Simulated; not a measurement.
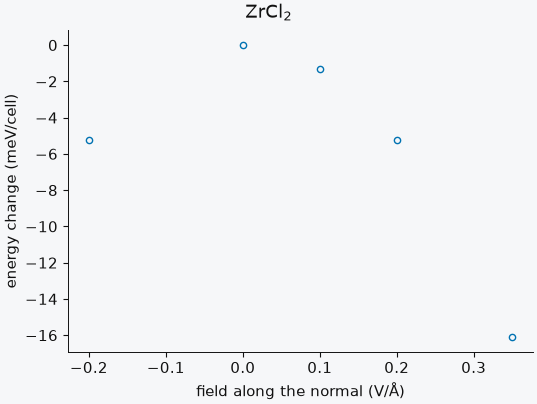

Plotted: energy change against field along the normal for ZrCl₂ (a slab or sheet, periodic in two directions).

Structure:
```
CELL_PARAMETERS angstrom
3.37642 0.00000 0.00000
-1.68821 2.92406 0.00000
0.00000 0.00000 32.84692
ATOMIC_POSITIONS crystal
Cl 0.33333 0.66667 0.44766
Zr 0.66667 0.33333 0.50000
Cl 0.33333 0.66667 0.55234
```

Calculation: a free-standing sheet in an external electric field along +c, atoms held, the sheet is isolated along c, plane waves with PAW datasets, Γ-centred k mesh. Level: PBE with D3(BJ), no spin polarisation.

| setting | value |
| --- | --- |
| wave cutoff | 420 eV |
| k mesh | 9×9×1 |
| occupations | Gaussian |
| smearing width | 0.02 eV |
| cell kind | slab |
| boundary | isolated |

Question: What polarisability and permanent dipole follow from the curve?

Answer: A parabola through the points at small field, E = −pF − αF²/2, gives a polarisability α of 0.26 e·Å²/V per cell and a dipole p of 0.000 e·Å, zero within the fit.

Question: How does the energy change depend on the field?

Answer: Among the computed points it is highest at 0.00 V/Å and falls on both sides, to −5.25 meV/cell at −0.20 V/Å and −16.10 meV/cell at 0.35 V/Å, as the field polarises the system.

Caveats: odd k mesh can miss points on the zone edge.

The computed values:

```
field along the normal (V/Å)  energy change (meV/cell)
                       -0.20                     -5.25
                        0.00                      0.00
                        0.10                     -1.31
                        0.20                     -5.25
                        0.35                    -16.10
```

Cost: 4 timed runs behind this (PBE+D3(BJ) single point; inputs of 3 atoms) took 14 s of wall time each, on one thread (processor not recorded). The program was a development build.
